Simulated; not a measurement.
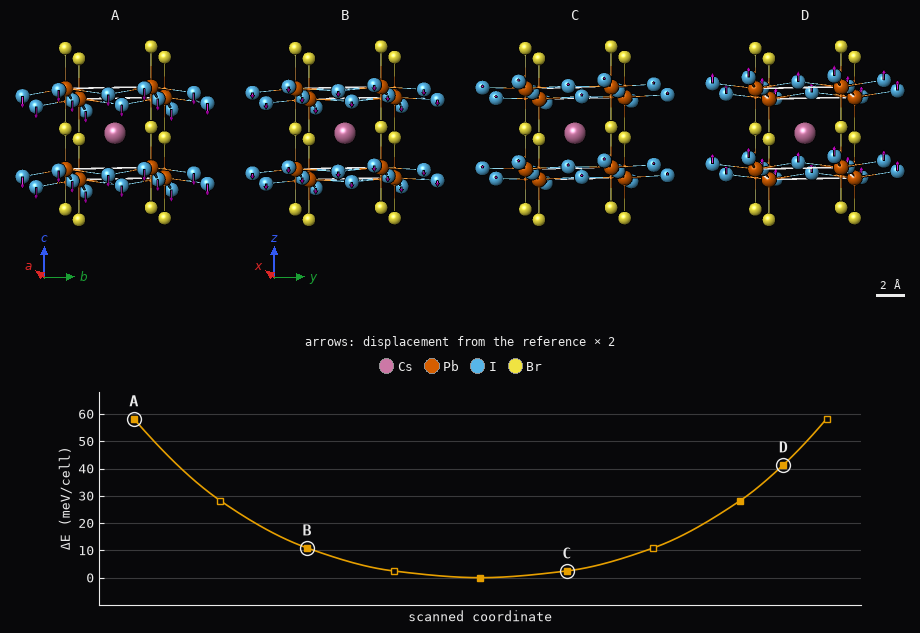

Frames of a one-coordinate scan of solid CsPbI$_{2}$Br (P4/mmm). Hollow markers are points alike by symmetry, not computed again. Style: ball-and-stick. Shown: the cell of the calculation, along the a axis, with a slight tilt. Purple arrows: displacements from the reference.

All numbers below come from an electronic-structure code, DFT PBE, scalar-relativistic, plane waves, PAW. Settings: plane-wave cutoff 420 eV; k-point mesh 4 × 4 × 6; occupations gaussian; smearing width 0.05 eV; no spin polarisation. Energies (free energies at the smearing named) are counted from the cell as listed in its source, which wasn't relaxed.

> Which coordinate changes from frame to frame?

The whole I sublattice is shifted rigidly, along Cartesian [0 0 1], all else fixed. In the frames the displacement is −0.50 Å (A), −0.25 Å (B), 0.125 Å (C), 0.4375 Å (D). The lowest computed point lies at the displacement 0.00 Å (0.0 meV/cell). At the ends of the scan the energy is 58.2 meV/cell (−0.50 Å) and 58.2 meV/cell (0.50 Å). The well is symmetric. The distortion takes the space group from P4/mmm to P4mm.

Timing: 6 of the runs behind this (PBE single point; inputs of 5 atoms) needed 11 to 15 s of wall time each (median 15 s), on one thread (processor not recorded). The program was a development build.
